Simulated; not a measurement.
# MoIr: single-point calculation

- system: MoIr (Pmma, 4 atoms in the cell)
- method: DFT PBE, spin-orbit coupling, plane waves, PAW

The structure derives from an entry of the Crystallography Open Database. It belongs to a series of runs on one base structure; here: bulk with spin-orbit coupling. Figures and captions count atoms from 1; the log counts them from 0 in places.

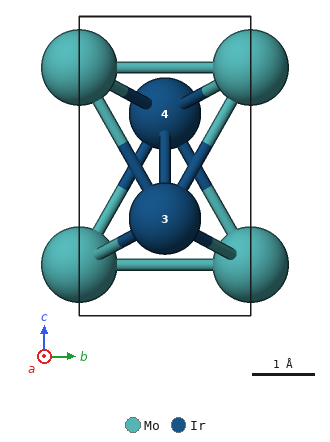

Figure 1. The input geometry (ball-and-stick view of the cell of the calculation, set on other vectors, along the a axis; atoms are numbered from 1 in the order of the input). An atom can appear more than once, as a periodic image.

### Input
```yaml
crystal:
  lattice:
    - [2.7733909877, 0.0, 0.0]
    - [0.0, 4.8429628192, 0.0]
    - [0.0, 0.0, 4.4557597287]
  atoms:
    - { symbol: Mo, position: [0.0, 0.8294766635, 0.25] }
    - { symbol: Mo, position: [0.0, 0.1705233365, 0.75] }
    - { symbol: Ir, position: [0.5, 0.3245394763, 0.25] }
    - { symbol: Ir, position: [0.5, 0.6754605237, 0.75] }
basis:
  ecutwfc: 420
kpoints:
  mp_grid: { grid: [12, 7, 8] }
hamiltonian:
  xc: pbe
scf:
  occupations: { method: gaussian, width: 0.1 }
output:
  forces: true
  stress: true
  eigenvalues: true
magnetization:
  noncollinear: true
  spin_orbit: true
```

Hardware: 4 threads of Arm Neoverse V1, 24 GiB of memory available, shared host.

Run as:
```bash
dft run input.yaml --threads 4 --pin off --max-ram 10240MiB --backend cpu --events-out ev --progress --plain --runs-dir out
```

### What the program printed
```
Engine: dft, aarch64-unknown-linux-gnu
Pseudopotentials: kind: paw_fr
Pseudopotential: Mo, paw_fr, valence charge 14, recommended cutoff 420 eV (normal), Mo.paw#standard-fr
Pseudopotential: Ir, paw_fr, valence charge 17, recommended cutoff 420 eV (normal), Ir.paw#standard-fr
Functional definition: PBE
  parameter kappa = 0.804
  parameter beta = 0.06672455060314922
  exchange = pbe_x(kappa = kappa, mu = beta*pi^2/3)
  correlation = pbe_c(beta = beta)
non-collinear run that drives no moment, with spin-orbit: no starting moment large enough to seed its density (crystal.atoms[].spin), no starting occupations that ask for one, no magnetisation constraint and no magnetic field, so the semilocal B_xc is pinned to zero
Crystal: 4 atoms, lattice volume = 59.847 Å³
Basis set: ecut = 420 eV, 1167 PW (Γ), exchange–correlation on 40×72×60 points (8 copies of the dense FFT grid, shifted against one another)
Bands: 76, of which v1, the nominal top of the filled ones, is band 62 counted from 1 (61 counted from 0)
Symmetry: 8 space group operations + 8 with time reversal
Magnetic group: BNS 51.290 (UNI 388), of the structure as read, at distance tolerance 3.9e-5 Å
k-points: 140 of 672
Projection manifold: j_resolved (fully-relativistic pseudo-atomic orbitals)
Non-local potential: Mo, projectors of the file, l = 0: 3, l = 1: 4, l = 2: 4, l = 3: 2
Non-local potential: Ir, projectors of the file, l = 0: 3, l = 1: 4, l = 2: 4, l = 3: 2
PAW form: soft (Blöchl's): semilocal exchange-correlation on the pseudo side does not see the compensation charge
PAW one-centre angular grid: Mo, 590 points (default); XC on 64 Gauss nodes
PAW one-centre angular grid: Ir, 590 points (default); XC on 64 Gauss nodes
Initial density: superposition of atomic densities (chi_scale 0.1, normalization cell, long waves kept (reshape's long-wave potential 0.00 eV rms))
Initial wavefunctions: pseudopotential atomic-orbital guess
Functional: x = pbe(κ = 0.804, μ = 0.2195149727645171), c = pbe(β = 0.06672455060314922)
SCF iter   1: F=—  HF=-33852.634373 eV  |F-HF|=—  |Δ(HF+E_count)|=         —  Δρ=1.09e-1  dr2=1.17e1  dr2_m=0.00e0 (ungated)  ethr=3.10e-3  |M|=0.00e0 ∫|m|=0.00e0 μB  |m|>n=0.0e0 m-floor=0.0e0 τ_xc=0.0e0  β_m=0.30  ⟨swp⟩=5.4  Hψ=22230  notcnv=0  defer=18
preconditioner: auto → Kerker (q_TF=auto, 2.744 Å⁻¹)  [metal: Δε(μ)=0.005 eV  Ē_g=6.247 eV  σ=0.100 eV  W_gap=0.03  n_scr=20 (ndim 8)  ℏωp=26.3 eV  f_vac=0.000  D(μ)=2.53/eV (n_scr^D=20)]
spin=Noncollinear: Kerker preconditioning applied to the charge; magnetization (m_x, m_y, m_z) channels mix plain (no charge-response kernel on spin).
SCF iter   2: F=—  HF=-33850.945877 eV  |F-HF|=—  |Δ(HF+E_count)|=    1.69e0  Δρ=6.53e-2  dr2=3.11e0  dr2_m=0.00e0 (ungated)  ethr=3.10e-3  |M|=0.00e0 ∫|m|=0.00e0 μB  |m|>n=0.0e0 m-floor=0.0e0 τ_xc=0.0e0  β_m=0.46  ⟨swp⟩=2.3  Hψ=7990  notcnv=0  defer=932
SCF iter   3: F=—  HF=-33850.159079 eV  |F-HF|=—  |Δ(HF+E_count)|=   7.87e-1  Δρ=2.42e-2  dr2=3.11e-1  dr2_m=0.00e0 (ungated)  ethr=3.10e-3  |M|=0.00e0 ∫|m|=0.00e0 μB  |m|>n=0.0e0 m-floor=0.0e0 τ_xc=0.0e0  β_m=0.63  ⟨swp⟩=2.1  Hψ=7418  notcnv=0  defer=932
SCF iter   4: F=—  HF=-33850.087881 eV  |F-HF|=—  |Δ(HF+E_count)|=   7.12e-2  Δρ=5.71e-3  dr2=1.74e-2  dr2_m=0.00e0 (ungated)  ethr=5.02e-4  |M|=0.00e0 ∫|m|=0.00e0 μB  |m|>n=0.0e0 m-floor=0.0e0 τ_xc=0.0e0  β_m=0.82  ⟨swp⟩=2.1  Hψ=8509  notcnv=0  defer=970
SCF iter   5: F=—  HF=-33850.088380 eV  |F-HF|=—  |Δ(HF+E_count)|=   4.99e-4  Δρ=2.98e-3  dr2=1.19e-2  dr2_m=0.00e0 (ungated)  ethr=2.81e-5  |M|=0.00e0 ∫|m|=0.00e0 μB  |m|>n=0.0e0 m-floor=0.0e0 τ_xc=0.0e0  β_m=0.80  ⟨swp⟩=2.0  Hψ=6992  notcnv=0  defer=970
SCF iter   6: F=—  HF=-33850.087057 eV  |F-HF|=—  |Δ(HF+E_count)|=   1.32e-3  Δρ=6.33e-4  dr2=5.78e-4  dr2_m=0.00e0 (ungated)  ethr=1.92e-5  |M|=0.00e0 ∫|m|=0.00e0 μB  |m|>n=0.0e0 m-floor=0.0e0 τ_xc=0.0e0  β_m=0.90  ⟨swp⟩=1.9  Hψ=5609  notcnv=0  defer=970
SCF iter   7: F=—  HF=-33850.087002 eV  |F-HF|=—  |Δ(HF+E_count)|=   5.49e-5  Δρ=1.95e-4  dr2=5.60e-5  dr2_m=0.00e0 (ungated)  ethr=9.33e-7  |M|=0.00e0 ∫|m|=0.00e0 μB  |m|>n=0.0e0 m-floor=0.0e0 τ_xc=0.0e0  β_m=0.95  ⟨swp⟩=1.7  Hψ=5401  notcnv=0  defer=970
SCF iter   8: F=—  HF=-33850.086993 eV  |F-HF|=—  |Δ(HF+E_count)|=   9.35e-6  Δρ=1.74e-5  dr2=4.22e-7  dr2_m=0.00e0 (ungated)  ethr=9.04e-8  |M|=0.00e0 ∫|m|=0.00e0 μB  |m|>n=0.0e0 m-floor=0.0e0 τ_xc=0.0e0  β_m=0.97  ⟨swp⟩=1.9  Hψ=5989  notcnv=0  defer=970
SCF iter   9: F=-33850.086993 eV  HF=-33850.086993 eV  |F-HF|=8.15e-10  |Δ(HF+E_count)|=   5.41e-9  Δρ=2.29e-6  dr2=2.60e-9  dr2_m=0.00e0 (ungated)  ethr=1.61e-10  |M|=0.00e0 ∫|m|=0.00e0 μB  |m|>n=0.0e0 m-floor=0.0e0 τ_xc=0.0e0  ⟨swp⟩=9.5  Hψ=22503  notcnv=0
SCF 1 converged in 9 iterations: F = -33850.086993 eV  dr2 = 2.60e-9
  greatest PAW one-centre occupation: 1.000 electrons in one spin orbital (limit 2), on the Ir atom at site 3 (counted from 0), in its partial waves of l = 0
```

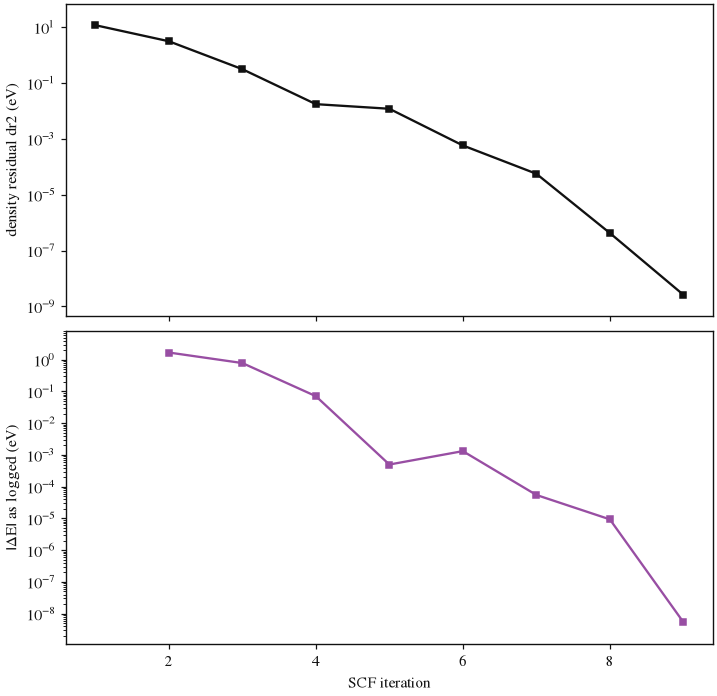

Figure 2. Convergence of the self-consistent field: density residual dr2 and size of the energy change against the SCF iteration. The residual falls at every step.

```
SCF converged after 9 iterations
Magnetization: |M| = 0.0000 μB,  M = (+0.0000, +0.0000, +0.0000) μB
Absolute magnetization: 0.0000 μB (∫|m|)
  site 0: m = (+0.0000, +0.0000, +0.0000) μB, |m| = 0.0000 μB  (R = 1.13 Å)
  site 1: m = (+0.0000, +0.0000, +0.0000) μB, |m| = 0.0000 μB  (R = 1.13 Å)
  site 2: m = (+0.0000, +0.0000, +0.0000) μB, |m| = 0.0000 μB  (R = 1.13 Å)
  site 3: m = (+0.0000, +0.0000, +0.0000) μB, |m| = 0.0000 μB  (R = 1.13 Å)
Free energy (F): -33850.086993 eV
Harris-Foulkes:  -33850.086993 eV  (|F-HF|=8.15e-10)
Internal energy: -33850.074079 eV  (E = F + TS)
E sigma→0 (E₀):  -33850.080536 eV
Entropy (-TS):   -0.012914 eV (-3.228 meV/atom)
Fermi energy:    22.800745 eV
--- Per-component energies (eV) ---
  E_band       = -314.351821
  E_kinetic    = 2124.403000
  E_local      = -3821.739998  (includes V_loc(G=0)·N_el)
  E_nonlocal   = 412.381056
  E_hartree    = 1387.080837
  E_xc         = -903.108237
  E_vxc        = -1058.747683  (∫ρ·V_xc dr)
  E_paw        = -24901.284297  (= ΣΔE_a)
  E_vpaw       = -744.810628  (= ΣTr[D̂ρ^β])
  E_aug_tail   = 0.000212  (compensation charges beyond the density's cutoff)
  E_ewald      = -8147.806652
  E_smearing   = -0.012914  (= −TS)
  E_closure    = -0.000000  (closes the sum)
  Σ components = -33850.086993   (vs F -33850.086993, Δ=0.00e0)
--- Forces (eV/Å), atoms counted from 1 ---
  atom   1  Mo     0.00000000    -0.01346482     0.00000000
  atom   2  Mo     0.00000000     0.01346482    -0.00000000
  atom   3  Ir     0.00000000     0.02990659    -0.00000000
  atom   4  Ir     0.00000000    -0.02990659     0.00000000
  max |Σ_I F_I| component: 0.00e0 eV/Å
--- Stress (GPa, compression-positive) ---
       -0.074572      -0.000000       0.000000
       -0.000000       0.258569      -0.000000
        0.000000      -0.000000       0.070672
  P = ⅓ Tr σ = 0.0849 GPa (0.849 kbar)
--- Band table (eV; the first three rows and the last of 140) ---
  k-point 0: bands = ["-69.2436", "-69.2436", "-69.2291", "-69.2291", "-38.1169", "-38.1169", "-38.0203", "-38.0203", "-36.1344", "-36.1344", "-36.0900", "-36.0900", "-22.7332", "-22.7332", "-22.5483", "-22.5483", "-22.5137", "-22.5137", "-22.4774", "-22.4774", "-13.8637", "-13.8637", "-13.6509", "-13.6509", "-11.5977", "-11.5977", "-11.1968", "-11.1968", "-11.0714", "-11.0714", "-11.0066", "-11.0066", "13.9670", "13.9670", "16.2663", "16.2663", "16.7703", "16.7703", "17.2875", "17.2875", "17.3058", "17.3058", "19.8692", "19.8692", "20.2126", "20.2126", "20.3230", "20.3230", "20.8249", "20.8249", "20.9163", "20.9163", "21.1229", "21.1229", "21.4945", "21.4945", "21.6770", "21.6770", "21.8262", "21.8262", "21.9839", "21.9839", "22.5853", "22.5853", "23.6606", "23.6606", "24.9112", "24.9112", "25.4674", "25.4674", "25.6705", "25.6705", "25.9773", "25.9773", "26.3180", "26.3180"]
  k-point 1: bands = ["-69.2430", "-69.2430", "-69.2296", "-69.2296", "-38.1136", "-38.1136", "-38.0244", "-38.0244", "-36.1323", "-36.1323", "-36.0913", "-36.0913", "-22.7273", "-22.7273", "-22.5642", "-22.5642", "-22.5034", "-22.5034", "-22.4755", "-22.4755", "-13.8577", "-13.8577", "-13.6610", "-13.6610", "-11.5855", "-11.5855", "-11.2205", "-11.2205", "-11.0614", "-11.0614", "-11.0076", "-11.0076", "14.1336", "14.1336", "16.2175", "16.2175", "16.8426", "16.8426", "16.9417", "16.9417", "17.8579", "17.8579", "19.7248", "19.7248", "19.9434", "19.9434", "20.3322", "20.3322", "20.5957", "20.5957", "20.7691", "20.7691", "20.9596", "20.9596", "21.5819", "21.5819", "21.7789", "21.7789", "21.9384", "21.9384", "22.4724", "22.4724", "22.8254", "22.8254", "23.1966", "23.1966", "24.9453", "24.9453", "25.4012", "25.4012", "25.6361", "25.6361", "25.9390", "25.9390", "26.1244", "26.1244"]
  k-point 2: bands = ["-69.2414", "-69.2414", "-69.2312", "-69.2312", "-38.1042", "-38.1042", "-38.0360", "-38.0360", "-36.1265", "-36.1265", "-36.0952", "-36.0952", "-22.7107", "-22.7107", "-22.5932", "-22.5932", "-22.4900", "-22.4900", "-22.4716", "-22.4716", "-13.8396", "-13.8396", "-13.6890", "-13.6890", "-11.5500", "-11.5500", "-11.2775", "-11.2775", "-11.0437", "-11.0437", "-11.0102", "-11.0102", "14.5991", "14.5991", "16.1046", "16.1046", "16.8850", "16.8850", "17.0332", "17.0332", "18.3086", "18.3086", "18.8438", "18.8438", "20.0577", "20.0577", "20.2947", "20.2947", "20.4883", "20.4883", "20.8283", "20.8283", "20.8822", "20.8822", "21.3341", "21.3341", "21.4150", "21.4150", "22.2228", "22.2228", "22.2605", "22.2605", "23.2972", "23.2972", "23.7153", "23.7153", "24.9131", "24.9131", "25.1681", "25.1681", "25.2787", "25.2787", "25.7880", "25.7880", "26.0761", "26.0761"]
  k-point 139: bands = ["-69.2198", "-69.2198", "-69.2198", "-69.2198", "-37.9744", "-37.9744", "-37.9744", "-37.9744", "-36.1607", "-36.1607", "-36.1607", "-36.1607", "-22.7914", "-22.7914", "-22.7914", "-22.7914", "-22.5698", "-22.5698", "-22.5698", "-22.5698", "-13.9445", "-13.9445", "-13.9445", "-13.9445", "-11.6547", "-11.6547", "-11.6547", "-11.6547", "-11.2288", "-11.2288", "-11.2288", "-11.2288", "16.6093", "16.6093", "16.6093", "16.6093", "16.8338", "16.8338", "16.8338", "16.8338", "18.3267", "18.3267", "18.3267", "18.3267", "18.6109", "18.6109", "18.6109", "18.6109", "21.5550", "21.5550", "21.5550", "21.5550", "22.8173", "22.8173", "22.8173", "22.8173", "23.2970", "23.2970", "23.2970", "23.2970", "23.9227", "23.9227", "23.9227", "23.9227", "24.7322", "24.7322", "24.7322", "24.7322", "26.0438", "26.0438", "26.0438", "26.0438", "26.6863", "26.6863", "26.6863", "26.6863"]
```

### Results in brief

| quantity | value |
| --- | --- |
| outcome | converged |
| space group (tolerance 0.01 Å) | Pmma (51) |
| electrons treated | 62 |
| free energy | −33850.0870 eV |
| Fermi energy | 22.801 eV |
| gap on the k-point mesh | none (metallic) |
| net moment of the cell | 0.00 μB |
| integrated absolute moment | 0.00 μB |
| pressure | 0.08 GPa |
| largest force (length of the vector) | 0.030 eV/Å |
| wall time | 32 s (CPU time 2.1 min) |
| peak memory | 1.2 GiB |
